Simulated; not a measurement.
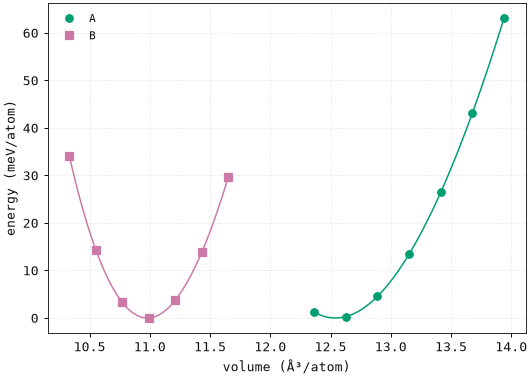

The figure compares two calculations of the energy against volume, each curve from its own zero. The first is for PbO₂, space group Fm-3m (No. 225).

The cell holds 3 atoms.

Computed with an electronic-structure code: all-electron LAPW DFT, no spin polarisation; energies at scaled volumes of the given cell, shape and fractions fixed, counted from the fit's minimum, third-order Birch-Murnaghan fit. Level: r2SCAN.

k mesh 9×9×9; occupations Fermi–Dirac; smearing width 0.05 eV; potentials all electron LAPW, scalar relativistic; program settings basis error eV/atom 0.002.

In the second, Pb is replaced by Zr on all its sites, which gives ZrO₂ in the same structure.

### Which of A and B is the second calculation, and what did the change do?

B. The equilibrium volume falls from 12.54 to 10.98 Å³/atom (−12 %) and the bulk modulus rises from 157 to 257 GPa (+64 %).

For PbO₂, limits of the calculation: spin-orbit coupling left out, heavy elements.

V0 and the bulk modulus come from third-order Birch–Murnaghan fits.

Run times: of two timed runs behind this (r2SCAN equation of state; inputs of 3 atoms), the shorter took 61 s of wall time and the longer 67 s, on 2 threads of Intel Xeon Platinum 8259CL (Skylake/Cascade Lake) or Intel Xeon Platinum 8375C (Ice Lake). The hosts were shared, and the program was a development build.
